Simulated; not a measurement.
## Ge: a changed input and its effect

System: Ge (P6₃/mmc, 4 atoms in the cell).
Method of run 1: DFT PBEsol, scalar-relativistic, plane waves, PAW, no spin polarisation.

The structure derives from a Materials Project entry. Text and figures count atoms from 1; the logs count them from 0 in places.

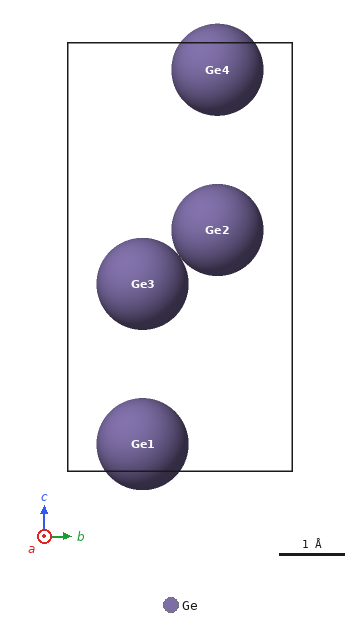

The input geometry (spheres-only view of the cell of the calculation, along the a axis; atoms are numbered from 1 in the order of the input).

### Input, run 1
```yaml
crystal:
  lattice:
    - [3.9975858431, 0.0, 0.0]
    - [-1.9987929216, 3.462010894, 0.0]
    - [0.0, 0.0, 6.59937795]
  atoms:
    - { symbol: Ge, position: [0.66666667, 0.33333333, 0.06290125] }
    - { symbol: Ge, position: [0.33333333, 0.66666667, 0.56290125] }
    - { symbol: Ge, position: [0.66666667, 0.33333333, 0.43709875] }
    - { symbol: Ge, position: [0.33333333, 0.66666667, 0.93709875] }
basis:
  ecutwfc: 420
kpoints:
  mp_grid: { grid: [6, 6, 4] }
hamiltonian:
  xc: pbesol
scf:
  occupations: { method: gaussian, width: 0.1 }
output:
  forces: true
  stress: true
  eigenvalues: true
```

Launched with:
```bash
dft run input.yaml --threads 1 --pin off --max-ram 2560MiB --backend cpu --events-out ev --progress --plain --runs-dir out
```

Hardware: 1 thread of Arm Neoverse V1, 24 GiB of memory available, shared host.

### Output, shortened to warnings, some set-up lines, iterations and results (run 1)
```
Basis set: ecut = 420 eV, 1763 PW (Γ), exchange–correlation on 54×54×90 points (8 copies of the dense FFT grid, shifted against one another)
Symmetry: 24 space group operations
k-points: 21 of 144
Initial density: superposition of atomic densities (neutral atoms: chi_scale 0, normalization atom), corrected by the library's trained network
[...]
SCF iter   1: F=—  HF=-17013.885978 eV  |F-HF|=—  |Δ(HF+E_count)|=         —  Δρ=2.16e-3  dr2=4.60e-3  ethr=1.77e-3  ⟨swp⟩=5.8  Hψ=2712  notcnv=0  defer=1
SCF iter   2: F=—  HF=-17013.882792 eV  |F-HF|=—  |Δ(HF+E_count)|=   3.19e-3  Δρ=1.56e-3  dr2=2.49e-3  ethr=8.21e-6  ⟨swp⟩=2.0  Hψ=1454  notcnv=0  defer=1
SCF iter   3: F=—  HF=-17013.883010 eV  |F-HF|=—  |Δ(HF+E_count)|=   2.18e-4  Δρ=9.86e-4  dr2=3.73e-4  ethr=4.44e-6  ⟨swp⟩=2.0  Hψ=1276  notcnv=0  defer=1
SCF iter   4: F=—  HF=-17013.882499 eV  |F-HF|=—  |Δ(HF+E_count)|=   5.11e-4  Δρ=2.68e-4  dr2=1.09e-4  ethr=6.67e-7  ⟨swp⟩=2.0  Hψ=1276  notcnv=0  defer=1
SCF iter   5: F=—  HF=-17013.882533 eV  |F-HF|=—  |Δ(HF+E_count)|=   3.41e-5  Δρ=1.91e-4  dr2=2.64e-5  ethr=1.94e-7  ⟨swp⟩=3.0  Hψ=1285  notcnv=0  defer=1
SCF iter   6: F=—  HF=-17013.882473 eV  |F-HF|=—  |Δ(HF+E_count)|=   6.03e-5  Δρ=3.91e-5  dr2=1.48e-6  ethr=4.72e-8  ⟨swp⟩=3.0  Hψ=1284  notcnv=0  defer=1
SCF iter   7: F=—  HF=-17013.882474 eV  |F-HF|=—  |Δ(HF+E_count)|=   1.12e-6  Δρ=1.47e-5  dr2=1.59e-7  ethr=2.65e-9  ⟨swp⟩=2.0  Hψ=1277  notcnv=0  defer=1
SCF iter   8: F=-17013.882474 eV  HF=-17013.882474 eV  |F-HF|=2.43e-8  |Δ(HF+E_count)|=   2.91e-8  Δρ=5.11e-6  dr2=1.57e-8  ethr=1.79e-10  ⟨swp⟩=6.9  Hψ=2510  notcnv=0
SCF 1 converged in 8 iterations: F = -17013.882474 eV  dr2 = 1.57e-8
SCF converged after 8 iterations
Free energy (F): -17013.882474 eV
Harris-Foulkes:  -17013.882474 eV  (|F-HF|=2.43e-8)
Internal energy: -17013.881401 eV  (E = F + TS)
E sigma→0 (E₀):  -17013.881938 eV
Entropy (-TS):   -0.001073 eV (-0.268 meV/atom)
Fermi energy:    8.368475 eV
--- Per-component energies (eV) ---
  E_band       = -610.254811
  E_kinetic    = 446.151016
  E_local      = -9927.781079  (includes V_loc(G=0)·N_el)
  E_nonlocal   = 1680.768887
  E_hartree    = 4351.546967
  E_xc         = -299.774005
  E_vxc        = -258.810125  (∫ρ·V_xc dr)
  E_paw        = -7916.740783  (= ΣΔE_a)
  E_vpaw       = -1253.691290  (= ΣTr[D̂ρ^β])
  E_aug_tail   = 0.001418  (compensation charges beyond the density's cutoff)
  E_ewald      = -5351.725568
  E_core_change = 3.671745  (= ΣΔE_core)
  E_smearing   = -0.001073  (= −TS)
  E_closure    = -0.000000  (closes the sum)
  Σ components = -17013.882474   (vs F -17013.882474, Δ=0.00e0)
--- Forces (eV/Å), atoms counted from 1 ---
  atom   1  Ge    -0.00000000     0.00000000     0.00578057
  atom   2  Ge     0.00000000    -0.00000000     0.00578057
  atom   3  Ge    -0.00000000     0.00000000    -0.00578057
  atom   4  Ge     0.00000000    -0.00000000    -0.00578057
  max |Σ_I F_I| component: 3.70e-17 eV/Å
--- Stress (GPa, compression-positive) ---
        0.276674      -0.000000       0.000000
       -0.000000       0.276674       0.000000
        0.000000       0.000000      -0.411121
  P = ⅓ Tr σ = 0.0474 GPa (0.474 kbar)
```

The input of run 2 differs as follows (lines with − go, lines with + come):
```diff
-  mp_grid: { grid: [6, 6, 4] }
+  mp_grid: { grid: [12, 12, 6] }
+  populations: true
```

How does run 2 compare with run 1?

The free energy of run 2 is 10.2 meV per atom lower, which measures how much it depends on this numerical setting. The SCF takes 7 iterations against 8. The irreducible k-points go from 21 to 76. On the same kind of shared host run 2 took about 3.9 times as long.

### Output, shortened to warnings, some set-up lines, iterations and results (run 2)
```
Basis set: ecut = 420 eV, 1763 PW (Γ), exchange–correlation on 54×54×90 points (8 copies of the dense FFT grid, shifted against one another)
Symmetry: 24 space group operations
k-points: 76 of 864
Initial density: superposition of atomic densities (neutral atoms: chi_scale 0, normalization atom), corrected by the library's trained network
[...]
SCF iter   1: F=—  HF=-17013.926889 eV  |F-HF|=—  |Δ(HF+E_count)|=         —  Δρ=2.26e-3  dr2=5.49e-3  ethr=1.77e-3  ⟨swp⟩=5.7  Hψ=9807  notcnv=0  defer=1
SCF iter   2: F=—  HF=-17013.923418 eV  |F-HF|=—  |Δ(HF+E_count)|=   3.47e-3  Δρ=1.43e-3  dr2=2.00e-3  ethr=9.81e-6  ⟨swp⟩=2.0  Hψ=5321  notcnv=0  defer=1
SCF iter   3: F=—  HF=-17013.923547 eV  |F-HF|=—  |Δ(HF+E_count)|=   1.29e-4  Δρ=6.93e-4  dr2=1.99e-4  ethr=3.57e-6  ⟨swp⟩=2.0  Hψ=4612  notcnv=0  defer=1
SCF iter   4: F=—  HF=-17013.923270 eV  |F-HF|=—  |Δ(HF+E_count)|=   2.77e-4  Δρ=1.85e-4  dr2=2.25e-5  ethr=3.55e-7  ⟨swp⟩=2.0  Hψ=4612  notcnv=0  defer=1
SCF iter   5: F=—  HF=-17013.923218 eV  |F-HF|=—  |Δ(HF+E_count)|=   5.21e-5  Δρ=1.20e-4  dr2=6.21e-6  ethr=4.01e-8  ⟨swp⟩=2.0  Hψ=2971  notcnv=0  defer=1
SCF iter   6: F=—  HF=-17013.923216 eV  |F-HF|=—  |Δ(HF+E_count)|=   2.13e-6  Δρ=2.22e-5  dr2=2.19e-7  ethr=1.11e-8  ⟨swp⟩=2.0  Hψ=4540  notcnv=0  defer=1
SCF iter   7: F=-17013.923215 eV  HF=-17013.923215 eV  |F-HF|=1.31e-9  |Δ(HF+E_count)|=   2.00e-7  Δρ=1.07e-6  dr2=1.12e-9  ethr=1.79e-10  ⟨swp⟩=7.0  Hψ=10936  notcnv=0
SCF 1 converged in 7 iterations: F = -17013.923215 eV  dr2 = 1.12e-9
SCF converged after 7 iterations
Free energy (F): -17013.923215 eV
Harris-Foulkes:  -17013.923215 eV  (|F-HF|=1.31e-9)
Internal energy: -17013.922611 eV  (E = F + TS)
E sigma→0 (E₀):  -17013.922913 eV
Entropy (-TS):   -0.000604 eV (-0.151 meV/atom)
Fermi energy:    8.399543 eV
--- Per-component energies (eV) ---
  E_band       = -610.608250
  E_kinetic    = 446.037873
  E_local      = -9927.364854  (includes V_loc(G=0)·N_el)
  E_nonlocal   = 1680.701822
  E_hartree    = 4351.182683
  E_xc         = -299.755910
  E_vxc        = -258.785162  (∫ρ·V_xc dr)
  E_paw        = -7916.671821  (= ΣΔE_a)
  E_vpaw       = -1253.566561  (= ΣTr[D̂ρ^β])
  E_aug_tail   = 0.001418  (compensation charges beyond the density's cutoff)
  E_ewald      = -5351.725568
  E_core_change = 3.671745  (= ΣΔE_core)
  E_smearing   = -0.000604  (= −TS)
  E_closure    = 0.000000  (closes the sum)
  Σ components = -17013.923215   (vs F -17013.923215, Δ=0.00e0)
--- Forces (eV/Å), atoms counted from 1 ---
  atom   1  Ge    -0.00000000     0.00000000    -0.00034653
  atom   2  Ge     0.00000000    -0.00000000    -0.00034653
  atom   3  Ge    -0.00000000     0.00000000     0.00034653
  atom   4  Ge     0.00000000    -0.00000000     0.00034653
  max |Σ_I F_I| component: 1.39e-17 eV/Å
--- Stress (GPa, compression-positive) ---
       -0.019976      -0.000000       0.000000
       -0.000000      -0.019976       0.000000
        0.000000       0.000000      -0.121115
  P = ⅓ Tr σ = -0.0537 GPa (-0.537 kbar)
--- Löwdin populations: 4 sites ---
  site symbol       q [e]
     0     Ge     13.9810
     1     Ge     13.9810
     2     Ge     13.9810
     3     Ge     13.9810
  spilling = 0.001361 (of n_electrons = 56.000000)
```

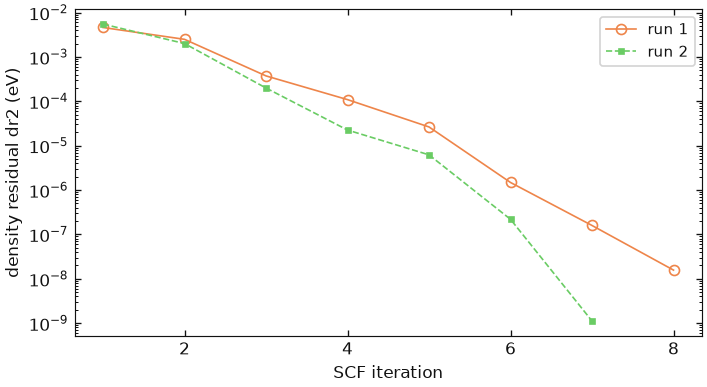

Convergence of the two runs: density residual dr2 against the SCF iteration. Run 1 takes 8 iterations in all, and run 2 takes 7.

### The two runs side by side

```tsv
quantity	run 1	run 2
outcome	converged	converged
free energy per atom (eV)	−4253.4706	−4253.4808
pressure (GPa)	0.05	−0.05
largest force (eV/Å)	0.006	0.000
SCF iterations	8	7
irreducible k-points	21	76
plane waves at Γ	1763	1763
wall time (shared host)	3.9 s	15 s
```
